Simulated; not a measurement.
Ge2Sb2Te5

Input file:

```
crystal:
  lattice:
    - [4.0120320703, 0.0, 0.0]
    - [-2.0060160351, 3.4745216937, 0.0]
    - [0.0, 0.0, 20.4320757246]
  atoms:
    - { symbol: Ge, position: [0.0, 0.0, 0.3313200918] }
    - { symbol: Ge, position: [0.0, 0.0, 0.6686799082] }
    - { symbol: Sb, position: [0.3333333333, 0.6666666667, 0.1120971408] }
    - { symbol: Sb, position: [0.6666666667, 0.3333333333, 0.8879028592] }
    - { symbol: Te, position: [0.0, 0.0, 0.0] }
    - { symbol: Te, position: [0.3333333333, 0.6666666667, 0.7914345914] }
    - { symbol: Te, position: [0.6666666667, 0.3333333333, 0.2085654086] }
    - { symbol: Te, position: [0.3333333333, 0.6666666667, 0.4096023866] }
    - { symbol: Te, position: [0.6666666667, 0.3333333333, 0.5903976134] }
basis:
  ecutwfc: 420
kpoints:
  mp_grid: { grid: [12, 12, 2] }
hamiltonian:
  xc: pbe
scf:
  occupations: { method: gaussian, width: 0.03 }
output:
  forces: true
  stress: true
  eigenvalues: true
  write_density: true
  write_potential: true
  elf: true
  volumetric_format: npy
```

Run with:

```sh
dft run input.yaml --threads 2 --pin off --max-ram 4096MiB --backend cpu --events-out ev --progress --plain --runs-dir out
```

Below, planes, directions and counts refer to the conventional cell (a = 4.01 Å, b = 4.01 Å, c = 20.43 Å, α = 90.00°, β = 90.00°, γ = 120.00°).

Space group P-3m1; a cell that goes back to a database of computed crystals (as listed there, or changed since), not necessarily the ambient phase; not relaxed (largest force 0.5 eV/Å).

Level of theory: DFT PBE, scalar-relativistic, plane waves, PAW.

In a PAW calculation such maps are meaningful between the atoms, not at the nuclei.

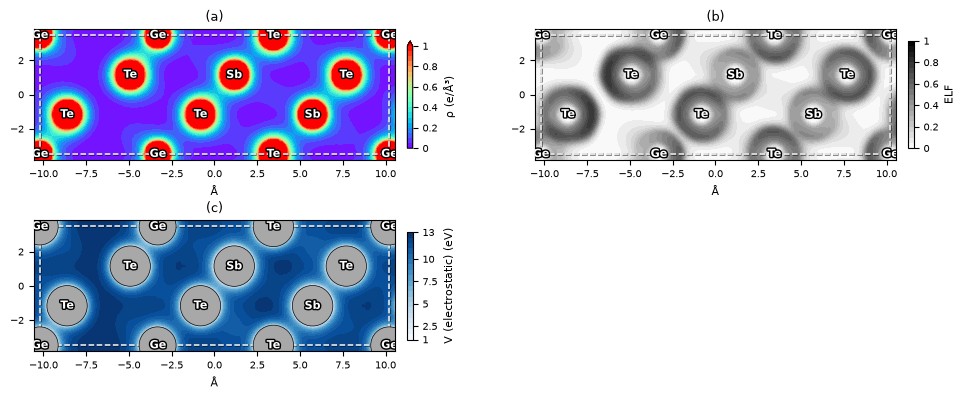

Figure 1. (a) valence electron density; (b) ELF; (c) electrostatic potential (local pseudopotential plus Hartree) felt by an electron on the (110) plane of the conventional cell. Grey discs cover the atomic cores in the potential map.

> What does the map show?

The section cuts through Ge, Sb and Te sites.
Ge–Te (2.81 Å): ρ at the midpoint is about 0.36 e/Å³; the ELF peaks at about 0.70 in the valence shell of Te, 1.3 Å from its nucleus, and is about 0.70 at the midpoint.
Sb–Te (3.04 Å): ρ at the midpoint is about 0.29 e/Å³; the ELF peaks at about 0.65 in the valence shell of Te, 1.3 Å from its nucleus, and is about 0.60 at the midpoint.
Sb–Te (3.26 Å): the density is about 0.2 e/Å³ at the midpoint; the ELF peaks at about 0.60 in the valence shell of Te, 1.3 Å from its nucleus, and drops to about 0.40 between the two atoms.
Between the atoms the lowest density in this plane is 0.006 e/Å³.
The ELF also peaks beside Te, away from the bonds: lone-pair regions.
Outside the cores the potential energy rises away from the atoms and is highest about 2.9 Å from the nearest atoms; its zero is arbitrary.

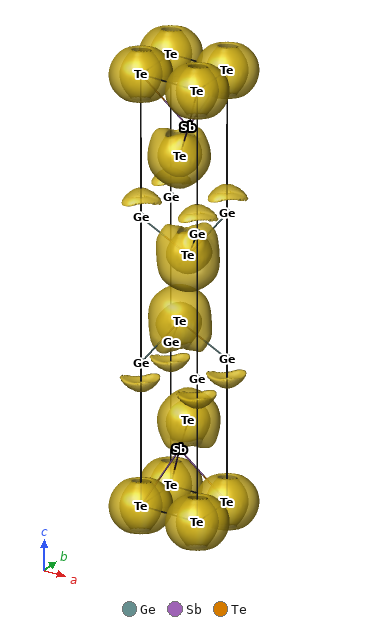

Figure 2. Isosurface of the electron localisation function at 0.55 (yellow), seen slightly off an axis. Only the valence region is drawn (cores and ρ < 0.01 e/Å³ removed). Sticks mark near contacts.

> What do the ELF domains correspond to?

The surface consists of four regions on Te in which the atom's valence shell and bonds are merged, two lobes on Ge, pointing away from the bonds (lone pairs) and one region wrapped around Te (its valence shell), counted in one cell of 9 atoms. Any copies at cell faces, edges or corners count once.

> Does the calculation give a band gap?

It is gapless in this calculation (a metal or semimetal).

The PBE single point behind this (9 atoms in its input) took 17 s of wall time on 2 threads of Intel Xeon 6975P-C (Granite Rapids), with a peak memory of 1.1 GiB. The host was shared, so the time is rough. The program was a development build.
